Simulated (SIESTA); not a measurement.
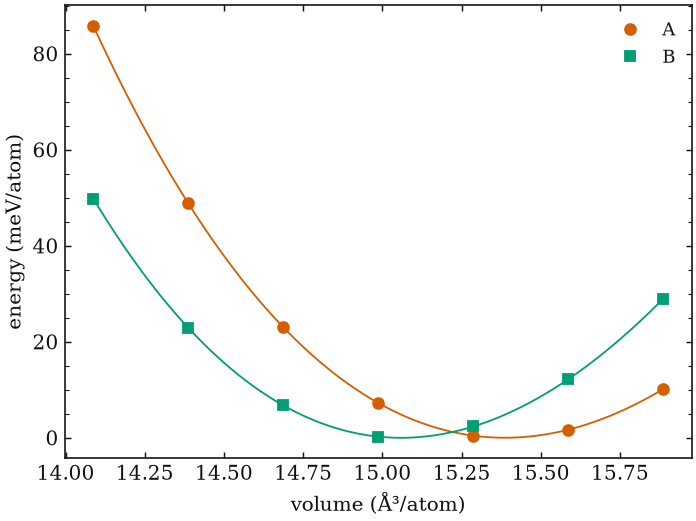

The figure compares two calculations of the energy against volume, each curve from its own zero. The first is for WO₃, space group P6/mmm (No. 191).

The cell holds 12 atoms.

Computed with SIESTA 5.4.2: DFT in numerical atomic orbitals with pseudopotentials, no spin polarisation; energies at scaled volumes of the given cell, shape and fractions fixed, counted from the fit's minimum, third-order Birch-Murnaghan fit. Level: LDA.

- k mesh: 3×3×5
- occupations: Fermi–Dirac
- smearing width: 0.05 eV
- potentials: PseudoDojo 0.4 standard, converted to PSML, two zetas on semicore shells
- program settings: basis DZP, mesh cutoff 800 Ry

In the second, the level changes from LDA to PBEsol.

Q: Which of A and B is the second calculation, and what did the change do?

A: A. The equilibrium volume rises from 15.06 to 15.39 Å³/atom (+2.2 %) and the bulk modulus falls from 225 to 213 GPa (−5.3 %).

For both, limits of the calculation: mulliken charges of long orbitals; short basis over semicore shells; the atomic fractions, and in a volume scan the shape, are frozen while scaling, which makes layered, chain and framework solids too stiff.

V0 and the bulk modulus come from third-order Birch–Murnaghan fits.

Wall-clock times with 12 atoms in the input: PBEsol single point (7 runs), 92 s to 1.8 min each; LDA single point (7 runs), 1.9 to 2.2 min each; PBEsol equation of state, 12 min; LDA equation of state, 14 min. They ran on one thread of AMD EPYC 7R43 (Zen 3) or Arm Neoverse V2. The times give a sense of scale, and aren't a controlled comparison. The hosts were shared with other jobs.
